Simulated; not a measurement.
## Geometry relaxation, with input and output: W$_{5}$HS$_{10}$ (charge −1) (part 1 of 2)

- system: W$_{5}$HS$_{10}$ (defect cell, 16 atoms in the cell, total charge −1)
- method: DFT PBE, scalar-relativistic, plane waves, PAW, no spin polarisation

The structure derives from a Materials Project entry. It belongs to a series of runs on one base structure; here: H interstitial, charge -1, atoms relaxed at the host's cell. Figures and captions count atoms from 1; the log counts them from 0 in places.

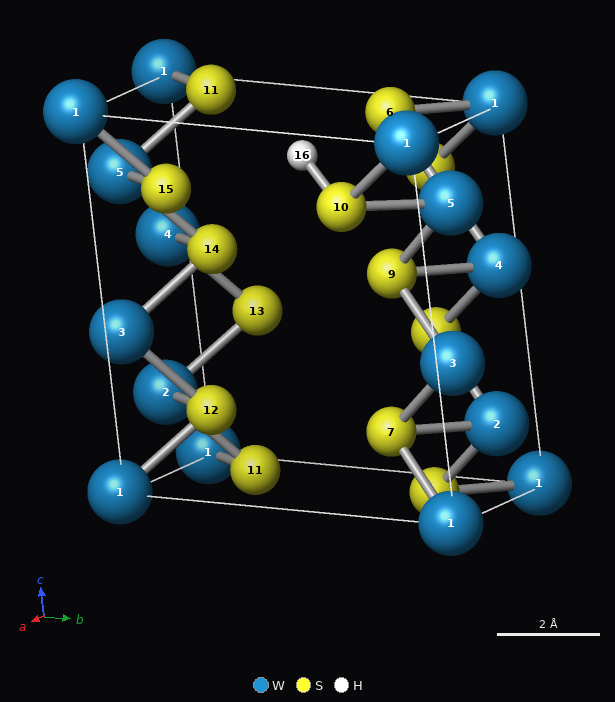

**Figure 1.** The input geometry (ball-and-stick view of the cell of the calculation, seen slightly off an axis; atoms are numbered from 1 in the order of the input).

Results in brief

```tsv
quantity	value
outcome	converged
electrons treated	132
free energy	−60961.9941 eV
Fermi energy	9.636 eV
gap on the k-point mesh	0.70 eV
final volume	328.89 Å³
largest force (length of the vector) at the end	0.017 eV/Å
hardware	4 threads of Intel Xeon @ 2.70GHz, 189 GiB of memory available, shared host
wall time	34 s (CPU time 2.1 min)
peak memory	0.93 GiB
```

Notes

Spin–orbit coupling is left out, which matters for W.

Input file
```yaml
crystal:
  lattice:
    - [4.781620989, -2.7606701652, 0.0]
    - [1.593873663, -0.9202233884, -7.4744493696]
    - [6.375494652, 5.5213403304, 0.0]
  atoms:
    - { symbol: W, position: [-0.0027548056, 0.9861999805, 1.0040935754] }
    - { symbol: W, position: [0.3972066963, 0.990697012, 0.2031158592] }
    - { symbol: W, position: [0.7998140947, 0.9922543015, 0.4045067707] }
    - { symbol: W, position: [0.2006975364, 0.998459431, 0.5993369669] }
    - { symbol: W, position: [0.5972614978, 0.9857819221, 0.8040908174] }
    - { symbol: S, position: [0.4004749707, 0.7774226842, 1.0056324057] }
    - { symbol: S, position: [0.7990602099, 0.7805762093, 0.2071549949] }
    - { symbol: S, position: [0.2011096823, 0.7821682726, 0.4056786871] }
    - { symbol: S, position: [0.5976628229, 0.7811918618, 0.6016505326] }
    - { symbol: S, position: [-0.0112412307, 0.761818316, 0.8165771635] }
    - { symbol: S, position: [0.261600093, 0.1983887562, 1.0015240352] }
    - { symbol: S, position: [0.6632624611, 0.199867854, 0.2019234821] }
    - { symbol: S, position: [0.0627386338, 0.2051269453, 0.4003100185] }
    - { symbol: S, position: [0.4649581473, 0.2031248984, 0.6039279795] }
    - { symbol: S, position: [0.8607796326, 0.1963494382, 0.8043417484] }
    - { symbol: H, position: [0.8821195574, 0.630072117, 0.929884963] }
  host:
    lattice:
      - [1.593873663, 0.9202233884, 7.4744493696]
      - [-1.593873663, 0.9202233884, 7.4744493696]
      - [0.0, -1.8404467768, 7.4744493696]
    atoms:
      - { symbol: W, position: [0.0006774491, 0.0006774491, 0.0006774491] }
      - { symbol: S, position: [0.4040742703, 0.4040742703, 0.4040742703] }
      - { symbol: S, position: [0.2639482806, 0.2639482806, 0.2639482806] }
total_charge: -1
basis:
  ecutwfc: 420
  xc_grid: 2
kpoints:
  mp_grid: { grid: [3, 2, 3], shift: [0.0, 0.5, 0.0] }
hamiltonian:
  xc: pbe
scf:
  occupations: { method: gaussian, width: 0.01 }
output:
  forces: true
  stress: false
  eigenvalues: true
  charged_corrections:
    defect_position: [0.83125, 0.5, 0.99375]
    epsilon: [[11.5894, 0.0, 0.0], [0.0, 11.5894, 0.0], [0.0, 0.0, 3.2073]]
  write_density: true
  write_potential: true
  elf: true
  volumetric_format: npy
relax:
  adjacent_minimum: "off"
  f_tol: 0.025
  max_steps: 45
```

Launched with:
```bash
dft run input.yaml --threads 4 --pin off --max-ram 10240MiB --backend cpu --events-out ev --progress --plain --runs-dir out
```

The program's output
```
Engine: dft, x86_64-unknown-linux-gnu
Pseudopotentials: kind: paw
Pseudopotential: W, paw, valence charge 14, recommended cutoff 420 eV (normal), W.paw
Pseudopotential: S, paw, valence charge 6, recommended cutoff 420 eV (normal), S.paw
Pseudopotential: H, paw, valence charge 1, recommended cutoff 420 eV (normal), H.paw
Functional definition: PBE
  parameter kappa = 0.804
  parameter beta = 0.06672455060314922
  exchange = pbe_x(kappa = kappa, mu = beta*pi^2/3)
  correlation = pbe_c(beta = beta)
Crystal: 16 atoms, lattice volume = 328.888 Å³
Basis set: ecut = 420 eV, 6405 PW (Γ), exchange–correlation on 80×108×120 points (8 copies of the dense FFT grid, shifted against one another)
Bands: 82, of which v1, the nominal top of the filled ones, is band 66 counted from 1 (65 counted from 0)
Symmetry: 1 space group operations
Space group: P1 (ITA 1), of the structure as read, at distance tolerance 6.9e-5 Å
k-points: 9 of 18 (time reversal used)
Non-local potential: W, projectors of the file, l = 0: 3, l = 1: 2, l = 2: 2, l = 3: 1
Non-local potential: S, projectors of the file, l = 0: 2, l = 1: 2, l = 2: 2
Non-local potential: H, projectors of the file, l = 0: 2, l = 1: 1
PAW form: soft (Blöchl's): semilocal exchange-correlation on the pseudo side does not see the compensation charge
PAW one-centre angular grid: W, 590 points (default); XC on 64 Gauss nodes
PAW one-centre angular grid: S, 110 points (default); XC on 64 Gauss nodes
PAW one-centre angular grid: H, 110 points (default); XC on 64 Gauss nodes
Initial density: superposition of atomic densities (neutral atoms scaled as one to the charged cell's electrons: chi_scale 0, normalization atom), corrected by the library's trained network
Initial wavefunctions: pseudopotential atomic-orbital guess
Functional: x = pbe(κ = 0.804, μ = 0.2195149727645171), c = pbe(β = 0.06672455060314922)
SCF iter   1: F=—  HF=-60962.985080 eV  |F-HF|=—  |Δ(HF+E_count)|=         —  Δρ=2.35e-2  dr2=6.82e0  ethr=1.77e-3  ⟨swp⟩=7.7  Hψ=3016  notcnv=0  defer=27
preconditioner: auto → Resta (q_TF=auto, 2.343 Å⁻¹)  ε∞=6.2  [insulator: Δε(μ)=0.866 eV  Ē_g=8.581 eV  σ=0.010 eV  W_gap=1.00  n_scr=66 (ndim 8)  ℏωp=19.6 eV  f_vac=0.178  D(μ)=0.00/eV (n_scr^D=0)  ε∞_Penn≈6.2]
SCF iter   2: F=—  HF=-60961.976517 eV  |F-HF|=—  |Δ(HF+E_count)|=    1.01e0  Δρ=9.40e-3  dr2=4.93e-1  ethr=1.77e-3  ⟨swp⟩=3.0  Hψ=1248  notcnv=0  defer=74
SCF iter   3: F=—  HF=-60961.899015 eV  |F-HF|=—  |Δ(HF+E_count)|=   7.75e-2  Δρ=4.38e-3  dr2=1.58e-1  ethr=3.73e-4  ⟨swp⟩=2.2  Hψ=1061  notcnv=0  defer=74
SCF iter   4: F=—  HF=-60961.888433 eV  |F-HF|=—  |Δ(HF+E_count)|=   1.06e-2  Δρ=3.42e-3  dr2=1.36e-1  ethr=1.20e-4  ⟨swp⟩=3.0  Hψ=1072  notcnv=0  defer=74
SCF iter   5: F=—  HF=-60961.872046 eV  |F-HF|=—  |Δ(HF+E_count)|=   1.64e-2  Δρ=1.05e-3  dr2=1.12e-2  ethr=1.03e-4  ⟨swp⟩=2.0  Hψ=922  notcnv=0  defer=74
SCF iter   6: F=—  HF=-60961.872064 eV  |F-HF|=—  |Δ(HF+E_count)|=   1.76e-5  Δρ=4.31e-4  dr2=1.93e-3  ethr=8.46e-6  ⟨swp⟩=2.2  Hψ=1039  notcnv=0  defer=75
SCF iter   7: F=—  HF=-60961.872178 eV  |F-HF|=—  |Δ(HF+E_count)|=   1.15e-4  Δρ=2.73e-4  dr2=7.05e-4  ethr=1.46e-6  ⟨swp⟩=2.0  Hψ=1055  notcnv=0  defer=75
SCF iter   8: F=—  HF=-60961.872251 eV  |F-HF|=—  |Δ(HF+E_count)|=   7.26e-5  Δρ=8.60e-5  dr2=3.84e-5  ethr=5.34e-7  ⟨swp⟩=2.0  Hψ=898  notcnv=0  defer=75
SCF iter   9: F=-60961.872300 eV  HF=-60961.872296 eV  |F-HF|=3.76e-6  |Δ(HF+E_count)|=   4.54e-5  Δρ=2.43e-5  dr2=3.60e-6  ethr=1.18e-8  ⟨swp⟩=21.4  Hψ=7846  notcnv=0
SCF 1 converged in 9 iterations: F = -60961.872300 eV  dr2 = 3.60e-6
  Residual-converged pass: ⟨swp⟩=1.0  Hψ=774  notcnv=0  max |occ|·‖R‖ = 7.1e-9 eV (tolerance 1.0e-8 eV)  dr2=3.60e-6  dr2_onsite=4.24e-8  max |Δocc| = 0.0e0
  greatest PAW one-centre occupation: 1.000 electrons in one spin orbital (limit 2), on the W atom at site 1 (counted from 0), in its partial waves of l = 0
relax step   1: F+E_penalty+E_count = -60961.87230009 eV  Δ(F+E_penalty+E_count) = +0.000e0 eV  max|allowed force component| = 8.141e-1 eV/Å  Δτ_max = 0.0000 Å  (9 SCF iters, dr2 threshold 1.56e-5 eV, accepted)
Initial density: handed on by an earlier stage of this run
Initial wavefunctions: those handed on with the density
iter 1 solved again at ethr=7.53e-5 eV; its pass at ethr=3.10e-3 eV (dr2=9.94e-2 eV) is discarded
SCF iter   1: F=—  HF=-60961.994525 eV  |F-HF|=—  |Δ(HF+E_count)|=         —  Δρ=7.53e-3  dr2=9.96e-2  ethr=7.53e-5  ⟨swp⟩=2.0  Hψ=2966  notcnv=0  defer=85
preconditioner: auto → Resta (q_TF=auto, 2.343 Å⁻¹)  ε∞=6.6  [insulator: Δε(μ)=0.719 eV  Ē_g=8.335 eV  σ=0.010 eV  W_gap=1.00  n_scr=66 (ndim 8)  ℏωp=19.6 eV  f_vac=0.164  D(μ)=0.00/eV (n_scr^D=0)  ε∞_Penn≈6.6]
SCF iter   2: F=—  HF=-60961.978875 eV  |F-HF|=—  |Δ(HF+E_count)|=   1.57e-2  Δρ=4.08e-3  dr2=2.81e-2  ethr=7.53e-5  ⟨swp⟩=2.0  Hψ=894  notcnv=0  defer=85
SCF iter   3: F=—  HF=-60961.974925 eV  |F-HF|=—  |Δ(HF+E_count)|=   3.95e-3  Δρ=7.30e-4  dr2=5.02e-3  ethr=2.13e-5  ⟨swp⟩=2.1  Hψ=1121  notcnv=0  defer=85
SCF iter   4: F=—  HF=-60961.974495 eV  |F-HF|=—  |Δ(HF+E_count)|=   4.31e-4  Δρ=3.13e-4  dr2=7.02e-4  ethr=3.81e-6  ⟨swp⟩=2.1  Hψ=978  notcnv=0  defer=85
SCF iter   5: F=—  HF=-60961.974477 eV  |F-HF|=—  |Δ(HF+E_count)|=   1.81e-5  Δρ=1.15e-4  dr2=1.10e-4  ethr=5.32e-7  ⟨swp⟩=2.0  Hψ=1007  notcnv=0  defer=85
SCF iter   6: F=—  HF=-60961.974495 eV  |F-HF|=—  |Δ(HF+E_count)|=   1.88e-5  Δρ=9.60e-5  dr2=9.12e-5  ethr=8.35e-8  ⟨swp⟩=2.0  Hψ=977  notcnv=0  defer=85
SCF iter   7: F=-60961.974495 eV  HF=-60961.974492 eV  |F-HF|=3.19e-6  |Δ(HF+E_count)|=   3.78e-6  Δρ=2.69e-5  dr2=6.02e-6  ethr=3.14e-8  ⟨swp⟩=17.9  Hψ=7293  notcnv=0
SCF 2 converged in 7 iterations: F = -60961.974495 eV  dr2 = 6.02e-6
  greatest PAW one-centre occupation: 1.000 electrons in one spin orbital (limit 2), on the W atom at site 4 (counted from 0), in its partial waves of l = 0
relax step   2: F+E_penalty+E_count = -60961.97449479 eV  Δ(F+E_penalty+E_count) = -1.022e-1 eV  max|allowed force component| = 2.909e-1 eV/Å  Δτ_max = 0.1907 Å  (7 SCF iters, dr2 threshold 4.14e-5 eV, accepted)
SCF iter   1: F=—  HF=-60961.994271 eV  |F-HF|=—  |Δ(HF+E_count)|=         —  Δρ=1.82e-3  dr2=7.77e-3  ethr=4.41e-5  ⟨swp⟩=3.6  Hψ=1769  notcnv=0  defer=77
preconditioner: auto → Resta (q_TF=auto, 2.343 Å⁻¹)  ε∞=6.5  [insulator: Δε(μ)=0.709 eV  Ē_g=8.348 eV  σ=0.010 eV  W_gap=1.00  n_scr=66 (ndim 8)  ℏωp=19.6 eV  f_vac=0.166  D(μ)=0.00/eV (n_scr^D=0)  ε∞_Penn≈6.5]
SCF iter   2: F=—  HF=-60961.993254 eV  |F-HF|=—  |Δ(HF+E_count)|=   1.02e-3  Δρ=9.99e-4  dr2=2.12e-3  ethr=5.88e-6  ⟨swp⟩=2.0  Hψ=996  notcnv=0  defer=77
SCF iter   3: F=—  HF=-60961.993088 eV  |F-HF|=—  |Δ(HF+E_count)|=   1.66e-4  Δρ=4.74e-4  dr2=1.06e-3  ethr=1.60e-6  ⟨swp⟩=2.0  Hψ=1051  notcnv=0  defer=77
SCF iter   4: F=—  HF=-60961.992988 eV  |F-HF|=—  |Δ(HF+E_count)|=   9.98e-5  Δρ=9.46e-5  dr2=6.44e-5  ethr=8.03e-7  ⟨swp⟩=2.0  Hψ=853  notcnv=0  defer=77
SCF iter   5: F=—  HF=-60961.992988 eV  |F-HF|=—  |Δ(HF+E_count)|=   4.06e-7  Δρ=6.11e-5  dr2=3.43e-5  ethr=4.88e-8  ⟨swp⟩=2.0  Hψ=986  notcnv=0  defer=77
SCF iter   6: F=-60961.992984 eV  HF=-60961.992985 eV  |F-HF|=1.84e-6  |Δ(HF+E_count)|=   2.34e-6  Δρ=2.13e-5  dr2=4.15e-6  ethr=4.01e-9  ⟨swp⟩=17.2  Hψ=6733  notcnv=0
SCF 3 converged in 6 iterations: F = -60961.992984 eV  dr2 = 4.15e-6
relax step   3: F+E_penalty+E_count = -60961.99298350 eV  Δ(F+E_penalty+E_count) = -1.849e-2 eV  max|allowed force component| = 5.851e-2 eV/Å  Δτ_max = 0.0307 Å  (6 SCF iters, dr2 threshold 5.29e-6 eV, accepted)
SCF iter   1: F=—  HF=-60961.994180 eV  |F-HF|=—  |Δ(HF+E_count)|=         —  Δρ=3.81e-4  dr2=3.18e-4  ethr=3.04e-6  ⟨swp⟩=3.0  Hψ=1475  notcnv=0  defer=77
preconditioner: auto → Resta (q_TF=auto, 2.343 Å⁻¹)  ε∞=6.5  [insulator: Δε(μ)=0.700 eV  Ē_g=8.351 eV  σ=0.010 eV  W_gap=1.00  n_scr=66 (ndim 8)  ℏωp=19.6 eV  f_vac=0.166  D(μ)=0.00/eV (n_scr^D=0)  ε∞_Penn≈6.5]
SCF iter   2: F=—  HF=-60961.994130 eV  |F-HF|=—  |Δ(HF+E_count)|=   5.04e-5  Δρ=2.11e-4  dr2=1.00e-4  ethr=2.41e-7  ⟨swp⟩=2.0  Hψ=1179  notcnv=0  defer=77
SCF iter   3: F=—  HF=-60961.994116 eV  |F-HF|=—  |Δ(HF+E_count)|=   1.33e-5  Δρ=1.03e-4  dr2=7.60e-5  ethr=7.61e-8  ⟨swp⟩=2.0  Hψ=985  notcnv=0  defer=77
SCF iter   4: F=—  HF=-60961.994132 eV  |F-HF|=—  |Δ(HF+E_count)|=   1.55e-5  Δρ=2.03e-5  dr2=2.37e-6  ethr=5.76e-8  ⟨swp⟩=2.0  Hψ=848  notcnv=0  defer=77
SCF iter   5: F=—  HF=-60961.994132 eV  |F-HF|=—  |Δ(HF+E_count)|=   1.34e-7  Δρ=1.28e-5  dr2=1.38e-6  ethr=1.79e-9  ⟨swp⟩=2.0  Hψ=987  notcnv=0  defer=77
SCF iter   6: F=—  HF=-60961.994132 eV  |F-HF|=—  |Δ(HF+E_count)|=   5.77e-9  Δρ=4.75e-6  dr2=2.05e-7  ethr=1.05e-9  ⟨swp⟩=2.0  Hψ=832  notcnv=0  defer=77
SCF iter   7: F=-60961.994132 eV  HF=-60961.994132 eV  |F-HF|=4.04e-9  |Δ(HF+E_count)|=   3.60e-8  Δρ=2.18e-6  dr2=3.87e-8  ethr=7.58e-11  ⟨swp⟩=15.0  Hψ=5475  notcnv=0
SCF 4 converged in 7 iterations: F = -60961.994132 eV  dr2 = 3.87e-8
relax step   4: F+E_penalty+E_count = -60961.99413209 eV  Δ(F+E_penalty+E_count) = -1.149e-3 eV  max|allowed force component| = 1.680e-2 eV/Å  Δτ_max = 0.0076 Å  (7 SCF iters, accepted)
```

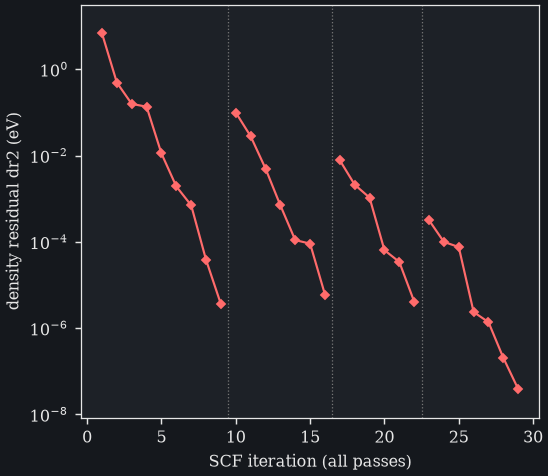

**Figure 2.** Convergence of the self-consistent field: density residual dr2 against the SCF iteration. The dotted lines part the SCF passes of the relaxation: geometry steps, rejected trials and re-solves on a re-selected basis. The passes take 9, 7, 6 and 7 iterations.

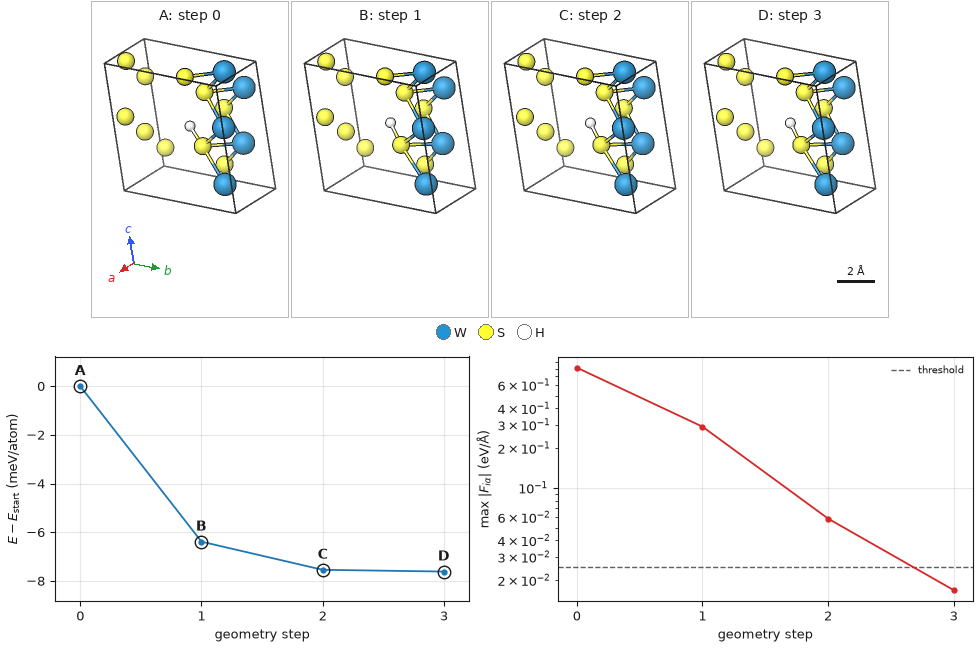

**Figure 3.** Frames of the relaxation (ball-and-stick view of the cell of the calculation (origin shifted), seen slightly off an axis) above the curves, on which the letters mark them (the first geometry is step 0 here and step 1 in the log).

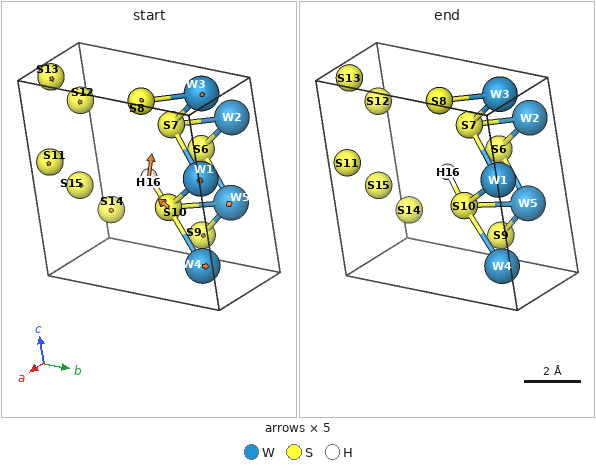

**Figure 4.** Before (left) and after (right) the relaxation, at one scale (ball-and-stick view of the cell of the calculation (origin shifted), seen slightly off an axis). The orange arrows give the displacements, magnified 5 times. After 3 geometry steps the energy has fallen by 7.6 meV per atom. Largest force component: 0.81 eV/Å at the start, 0.017 eV/Å at the end. H16 moves most: 0.17 Å. Largest moves by element: H 0.17 Å, S 0.11 Å, W 0.06 Å. The cell stays as it was. Among the contacts that change: W4–S10 2.672 → 2.816 Å, S10–H16 1.433 → 1.468 Å, W3–S9 2.425 → 2.446 Å, W5–S14 2.442 → 2.462 Å. Among the angles that change: S10–W5–S15 83.7° → 87.7°, W1–S10–W4 78.0° → 74.1°, W4–S10–H16 178.0° → 174.8°. (Atoms are counted from 1 in the order of the input.)

```
SCF converged after 7 iterations
Free energy (F): -60961.994132 eV
Harris-Foulkes:  -60961.994132 eV  (|F-HF|=4.04e-9)
Internal energy: -60961.994132 eV  (E = F + TS)
E sigma→0 (E₀):  -60961.994132 eV
Fermi energy:    9.636390 eV
--- Per-component energies (eV) ---
  E_band       = -1301.283751
  E_kinetic    = 3357.645367
  E_local      = -13386.548270  (includes V_loc(G=0)·N_el)
  E_nonlocal   = 290.750703
  E_hartree    = 5605.434165
  E_xc         = -2327.295256
  E_vxc        = -2096.418623  (∫ρ·V_xc dr)
  E_paw        = -48817.446538  (= ΣΔE_a)
  E_vpaw       = -677.577582  (= ΣTr[D̂ρ^β])
  E_aug_tail   = -0.001457  (compensation charges beyond the density's cutoff)
  E_ewald      = -5684.532847
  E_smearing   = -0.000000  (= −TS)
  E_closure    = 0.000000  (closes the sum)
  E_deformation_potential = -14.522283  (in the stress; not in F)
  Σ components = -60961.994132   (vs F -60961.994132, Δ=0.00e0)
```
